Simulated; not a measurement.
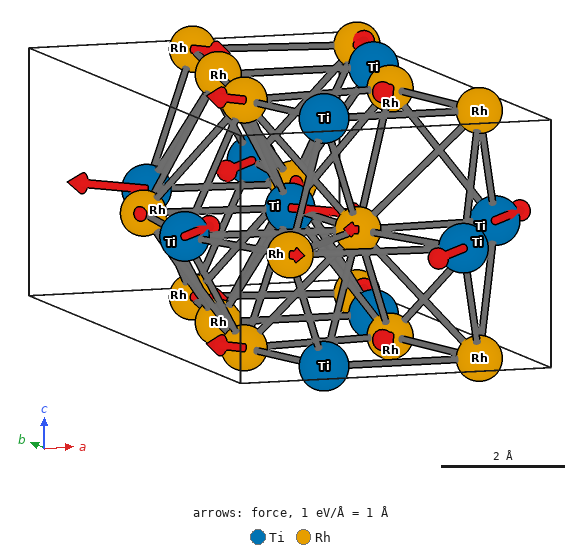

Starting geometry of crystalline Ti₃Rh₅ (built on the database_55 type) (coarse preliminary run) with the computed forces as red arrows. The picture is a ball-and-stick view of the cell of the calculation (origin shifted), seen slightly off an axis.

Case: structure reported for this formula (Pbam, No. 55).

Theory: DFT PBE, scalar-relativistic, plane waves, PAW.

Input
```yaml
crystal:
  lattice:
    - [5.36, 0.0, 0.0]
    - [0.0, 10.42, 0.0]
    - [0.0, 0.0, 4.08]
  atoms:
    - { symbol: Ti, position: [0.0, 0.0, 0.0] }
    - { symbol: Ti, position: [0.5, 0.5, 0.0] }
    - { symbol: Ti, position: [0.359, 0.132, 0.5] }
    - { symbol: Ti, position: [0.641, 0.868, 0.5] }
    - { symbol: Ti, position: [0.859, 0.368, 0.5] }
    - { symbol: Ti, position: [0.141, 0.632, 0.5] }
    - { symbol: Rh, position: [0.0, 0.5, 0.0] }
    - { symbol: Rh, position: [0.5, 0.0, 0.0] }
    - { symbol: Rh, position: [0.102, 0.228, 0.0] }
    - { symbol: Rh, position: [0.898, 0.772, 0.0] }
    - { symbol: Rh, position: [0.602, 0.272, 0.0] }
    - { symbol: Rh, position: [0.398, 0.728, 0.0] }
    - { symbol: Rh, position: [0.316, 0.39, 0.5] }
    - { symbol: Rh, position: [0.684, 0.61, 0.5] }
    - { symbol: Rh, position: [0.816, 0.11, 0.5] }
    - { symbol: Rh, position: [0.184, 0.89, 0.5] }
basis:
  ecutwfc: 420
kpoints:
  mp_grid: { grid: [4, 2, 4] }
hamiltonian:
  xc: pbe
scf:
  occupations: { method: gaussian, width: 0.1 }
  lower_state_search: "off"
output:
  forces: true
  stress: true
  eigenvalues: true
relax:
  adjacent_minimum: "off"
  f_tol: 0.04
  max_steps: 70
  cell: { stress_tol: 0.4 }
```

Launched with:
```bash
dft run input.yaml --threads 4 --pin off --max-ram 10240MiB --backend cpu --events-out ev --progress --plain --runs-dir out
```

Is this structure relaxed? If not, where do the atoms go?

Answer. It isn't relaxed: the largest force vector, on Ti atoms, is 1.54 eV/Å. The atoms end up moving mostly along the starting forces (cosine between the two patterns 0.87). After 3 accepted moves (4 points after the start) the energy has fallen by 45.0 meV per atom. The largest force component goes from 1.2 to 0.033 eV/Å. Pressure: 7.74 GPa at the start and −0.22 GPa at the end. At 1 point the geometry stayed and the basis and grid were re-selected for the new cell (energy shift of 0.2 meV per atom at most each time). The largest moves relative to the cell, 0.17 Å, are those of Ti3, Ti4, Ti5 and Ti6. Ti4 goes along [2 −1 0]. By element the largest moves are Ti 0.17 Å, Rh 0.10 Å. The volume changes by +2.9 %, with a 5.360 → 5.408 Å (+0.9 %), b 10.420 → 10.516 Å (+0.9 %), c 4.080 → 4.123 Å (+1.1 %). Near-neighbour distances that change, for instance: Ti3–Ti4 3.139 → 3.506 Å, Ti3–Rh15 2.460 → 2.603 Å, Ti3–Rh8 2.574 → 2.706 Å, Ti1–Rh10 2.438 → 2.547 Å. The space group stays Pbam (No. 55).

Limits of the set-up: the k-point mesh may be coarse for a cell with partly filled bands.

The PBE cell relaxation behind this (16 atoms in its input) needed 68 s (wall time) on 4 threads of Intel Xeon Platinum 8488C (Sapphire Rapids), with a peak memory of 1.3 GiB. The host was shared, and the program was a development build.
